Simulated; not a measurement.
**TiO₂: single-point calculation**

TiO₂ (P4₂nm, 6 atoms in the cell), computed with DFT, PBEsol, plane waves, PAW, no spin polarisation.

The structure derives from an entry of the Crystallography Open Database. Some settings of this run were made unusual or wrong on purpose. Figures and captions count atoms from 1; the log counts them from 0 in places.

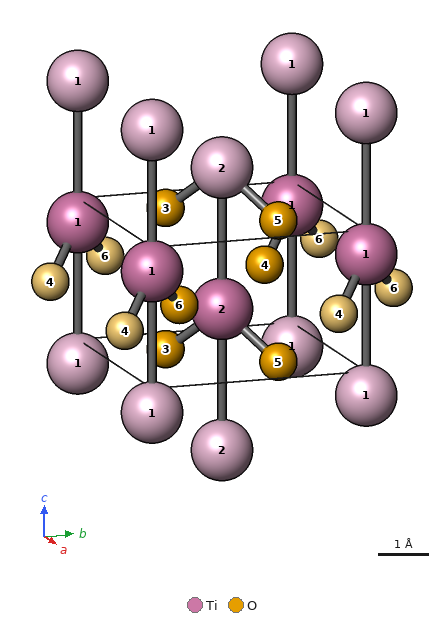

**Figure 1.** The structure as given in the input (ball-and-stick view of the cell of the calculation, seen slightly off an axis; neighbours outside the cell are drawn fainter; atoms are numbered from 1 in the order of the input).

**The input**
```yaml
crystal:
  lattice:
    - [4.5912476203, 0.0, 0.0]
    - [0.0, 4.5912476203, 0.0]
    - [0.0, 0.0, 2.9389940195]
  atoms:
    - { symbol: Ti, position: [0.0, 0.0, -0.1701262393] }
    - { symbol: Ti, position: [0.5, 0.5, 0.3298737607] }
    - { symbol: O, position: [0.304438744, 0.304438744, 0.0] }
    - { symbol: O, position: [0.195561256, 0.804438744, 0.5] }
    - { symbol: O, position: [0.695561256, 0.695561256, 0.0] }
    - { symbol: O, position: [0.804438744, 0.195561256, 0.5] }
basis:
  ecutwfc: 420
kpoints:
  mp_grid: { grid: [6, 5, 11] }
hamiltonian:
  xc: pbesol
scf:
  occupations: { method: gaussian, width: 0.05 }
  max_iter: 80
output:
  forces: true
  eigenvalues: true
  stress: true
```

Machine: 1 thread of Intel Xeon (Sapphire Rapids), 32 GiB of memory available, shared host.

Launched with:
```bash
dft run input.yaml --threads 1 --pin off --max-ram 2560MiB --backend cpu --events-out ev --progress --plain --runs-dir out
```

**Output**
```
Warning: crystal.symmetry: narrowed to the stabiliser of the k-point mesh — unitary ops 8 → 4; excluded 4 operations that carry a point of the 6×5×11 mesh (shift [0, 0, 0]) off the mesh (the run samples exactly the mesh kpoints.mp_grid names, as under crystal.symmetry.detect: false, and its converged state has the mesh's symmetry, not the crystal's; ε∞, the Born charges and the force constants of a linear response (`dielectric:` by the response, `phonons.method: dfpt`) are averaged over those of the crystal's operations that the state keeps within a tolerance, where `mesh_tensors`, `unaveraged_element` or `gamma_mean_max_change_ev_ang2` stands beside them; a row that `dielectric.field_direction` solves alone is averaged likewise, with nothing beside; a Γ-centred mesh of equal divisions is mapped onto itself by every operation and keeps the whole group, as does a half-shifted one under kpoints.further_shifts: images)
Engine: dft, x86_64-unknown-linux-gnu
Pseudopotentials: kind: paw
Pseudopotential: Ti, paw, valence charge 12, recommended cutoff 420 eV (normal), Ti.paw
Pseudopotential: O, paw, valence charge 6, recommended cutoff 420 eV (normal), O.paw
Functional definition: PBEsol
  exchange = pbesol_x
  correlation = pbesol_c
Crystal: 6 atoms, lattice volume = 61.953 Å³
Basis set: ecut = 420 eV, 1185 PW (Γ), exchange–correlation on 64×64×40 points (8 copies of the dense FFT grid, shifted against one another)
Bands: 30, of which v1, the nominal top of the filled ones, is band 24 counted from 1 (23 counted from 0)
Symmetry: 4 space group operations
k-points: 72 of 330 (time reversal used)
Non-local potential: Ti, projectors of the file, l = 0: 3, l = 1: 2, l = 2: 3, l = 3: 1
Non-local potential: O, projectors of the file, l = 0: 2, l = 1: 2, l = 2: 1
PAW form: soft (Blöchl's): semilocal exchange-correlation on the pseudo side does not see the compensation charge
PAW frozen core: Ti, regenerated for the run's functional, and the local potential with it (the file was generated under x = pbe(κ = 0.804, μ = 0.2195149727645171), c = pbe(β = 0.06672455060314922))
PAW frozen core: O, regenerated for the run's functional, and the local potential with it (the file was generated under x = pbe(κ = 0.804, μ = 0.2195149727645171), c = pbe(β = 0.06672455060314922))
PAW one-centre angular grid: Ti, 590 points (default); XC on 64 Gauss nodes
PAW one-centre angular grid: O, 110 points (default); XC on 64 Gauss nodes
Initial density: superposition of atomic densities (neutral atoms: chi_scale 0, normalization atom), corrected by the library's trained network
Initial wavefunctions: pseudopotential atomic-orbital guess
Functional: x = pbesol(κ = 0.804, μ = 0.12345679012345678), c = pbesol(β = 0.046)
SCF iter   1: F=—  HF=-7197.051569 eV  |F-HF|=—  |Δ(HF+E_count)|=         —  Δρ=2.03e-2  dr2=2.18e-1  ethr=1.77e-3  ⟨swp⟩=5.5  Hψ=8858  notcnv=0
preconditioner: auto → Resta (q_TF=auto, 2.615 Å⁻¹)  ε∞=6.9  [insulator: Δε(μ)=3.925 eV  Ē_g=11.018 eV  σ=0.050 eV  W_gap=1.00  n_scr=18 (ndim 8)  ℏωp=26.7 eV  f_vac=0.016  D(μ)=0.00/eV (n_scr^D=0)  ε∞_Penn≈6.9]
SCF iter   2: F=—  HF=-7197.013254 eV  |F-HF|=—  |Δ(HF+E_count)|=   3.83e-2  Δρ=8.89e-3  dr2=3.45e-2  ethr=4.55e-4  ⟨swp⟩=2.1  Hψ=3795  notcnv=0  defer=121
SCF iter   3: F=—  HF=-7197.006805 eV  |F-HF|=—  |Δ(HF+E_count)|=   6.45e-3  Δρ=3.14e-3  dr2=3.79e-3  ethr=7.18e-5  ⟨swp⟩=2.0  Hψ=3213  notcnv=0  defer=49
automatic band count: iteration 3 solves 29 bands in place of 30: the levels show a gap, and the empty bands left out lie too high to hold charge; the band table lists the bands solved (type scf.n_extra_bands for more)
SCF iter   4: F=—  HF=-7197.006539 eV  |F-HF|=—  |Δ(HF+E_count)|=   2.66e-4  Δρ=6.61e-4  dr2=2.73e-4  ethr=7.90e-6  ⟨swp⟩=2.2  Hψ=3937  notcnv=0  defer=49
SCF iter   5: F=—  HF=-7197.006556 eV  |F-HF|=—  |Δ(HF+E_count)|=   1.70e-5  Δρ=1.79e-4  dr2=1.77e-5  ethr=5.70e-7  ⟨swp⟩=2.5  Hψ=3237  notcnv=0  defer=49
SCF iter   6: F=—  HF=-7197.006392 eV  |F-HF|=—  |Δ(HF+E_count)|=   1.65e-4  Δρ=8.95e-5  dr2=4.91e-6  ethr=3.70e-8  ⟨swp⟩=2.0  Hψ=3730  notcnv=0  defer=49
SCF iter   7: F=—  HF=-7197.006391 eV  |F-HF|=—  |Δ(HF+E_count)|=   8.63e-7  Δρ=2.31e-5  dr2=3.10e-7  ethr=1.02e-8  ⟨swp⟩=2.9  Hψ=4187  notcnv=0  defer=49
SCF iter   8: F=-7197.006391 eV  HF=-7197.006391 eV  |F-HF|=1.42e-9  |Δ(HF+E_count)|=   1.87e-8  Δρ=3.24e-6  dr2=5.75e-9  ethr=2.08e-10  ⟨swp⟩=7.2  Hψ=8370  notcnv=0
SCF 1 converged in 8 iterations: F = -7197.006391 eV  dr2 = 5.75e-9
  greatest PAW one-centre occupation: 0.999 electrons in one spin orbital (limit 2), on the Ti atom at site 1 (counted from 0), in its partial waves of l = 0
```

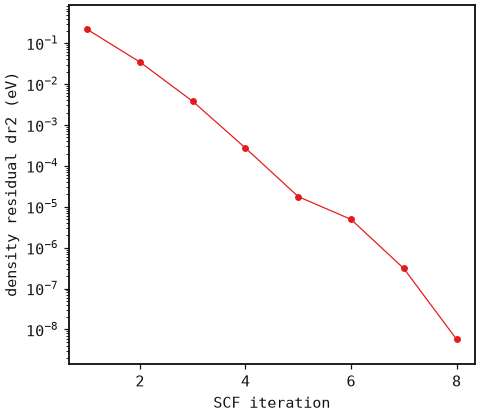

**Figure 2.** Convergence of the self-consistent field: density residual dr2 against the SCF iteration. The residual falls at every step.

```
SCF converged after 8 iterations
Free energy (F): -7197.006391 eV
Harris-Foulkes:  -7197.006391 eV  (|F-HF|=1.42e-9)
Internal energy: -7197.006391 eV  (E = F + TS)
E sigma→0 (E₀):  -7197.006391 eV
Fermi energy:    10.179391 eV
--- Per-component energies (eV) ---
  E_band       = -383.512002
  E_kinetic    = 1267.946282
  E_local      = -3288.400166  (includes V_loc(G=0)·N_el)
  E_nonlocal   = 207.422757
  E_hartree    = 1269.459233
  E_xc         = -490.069761
  E_vxc        = -623.896608  (∫ρ·V_xc dr)
  E_paw        = -2656.188897  (= ΣΔE_a)
  E_vpaw       = -485.508770  (= ΣTr[D̂ρ^β])
  E_aug_tail   = 0.009878  (compensation charges beyond the density's cutoff)
  E_ewald      = -3507.605637
  E_core_change = 0.419920  (= ΣΔE_core)
  E_smearing   = -0.000000  (= −TS)
  E_closure    = 0.000000  (closes the sum)
  Σ components = -7197.006391   (vs F -7197.006391, Δ=0.00e0)
--- Forces (eV/Å), atoms counted from 1 ---
  atom   1  Ti     0.00000000     0.00000000     8.99768078
  atom   2  Ti     0.00000000    -0.00000000     8.99768078
  atom   3  O     -3.55102871    -3.55102581    -4.49884223
  atom   4  O      3.55102871    -3.55102581    -4.49884223
  atom   5  O      3.55102871     3.55102581    -4.49884223
  atom   6  O     -3.55102871     3.55102581    -4.49884223
  max |Σ_I F_I| component: 7.34e-6 eV/Å
--- Stress (GPa, compression-positive) ---
       35.926739       0.000000       0.000000
        0.000000      35.924959       0.000000
        0.000000       0.000000      47.752948
  P = ⅓ Tr σ = 39.8682 GPa (398.682 kbar)
--- Band table (eV; the first three rows and the last of 72) ---
  k-point 0: bands = ["-46.4023", "-46.3835", "-23.5081", "-23.5081", "-22.9999", "-22.9475", "-22.6515", "-22.6515", "-8.8466", "-7.5323", "-7.0371", "-7.0371", "3.2870", "3.5208", "4.7670", "5.2073", "5.2073", "6.0360", "6.3427", "6.6699", "6.6699", "7.4922", "7.4922", "7.9418", "12.9952", "13.3380", "13.3380", "13.7047", "13.8198"]
  k-point 1: bands = ["-46.3983", "-46.3802", "-23.4991", "-23.4991", "-23.0368", "-22.9873", "-22.6487", "-22.6487", "-8.7663", "-7.4979", "-7.0700", "-7.0700", "3.4027", "3.6102", "4.8394", "5.1311", "5.1311", "5.9341", "6.1899", "6.6568", "6.6568", "7.5063", "7.5063", "7.8822", "12.9737", "13.3858", "13.3858", "13.6636", "13.6818"]
  k-point 2: bands = ["-46.3874", "-46.3715", "-23.4749", "-23.4749", "-23.1345", "-23.0929", "-22.6412", "-22.6412", "-8.5428", "-7.4127", "-7.1586", "-7.1586", "3.7053", "3.8733", "4.9752", "4.9753", "4.9780", "5.7105", "5.8295", "6.5791", "6.5791", "7.5288", "7.5288", "7.6884", "12.9406", "13.5020", "13.5020", "13.5083", "13.6300"]
  k-point 71: bands = ["-46.3495", "-46.3458", "-23.4617", "-23.4137", "-23.3949", "-23.3841", "-22.6204", "-22.6204", "-7.5731", "-7.5503", "-7.4491", "-7.2046", "3.6958", "3.9606", "4.1451", "4.8000", "5.0544", "5.7108", "5.8639", "6.2255", "6.9353", "7.2504", "8.1140", "8.1232", "12.2356", "13.1004", "13.2160", "13.3124", "13.8379"]
```

**What the run reported**

- outcome: converged
- space group (tolerance 0.01 Å): P4₂nm (102)
- electrons treated: 48
- free energy: −7197.0064 eV
- Fermi energy: 10.179 eV
- gap on the k-point mesh: 4.11 eV
- pressure: 39.87 GPa
- largest force (length of the vector): 8.998 eV/Å
- wall time: 8.6 s
- peak memory: 0.42 GiB

**Notes**

This input holds a deliberate fault: a mesh that breaks the symmetry (`kpoints.mp_grid.grid`). It hardly changed the energy here: the run converged to that of the sound run within 1 meV per atom. The program warns: the k-point mesh lowers the symmetry that the run can use.
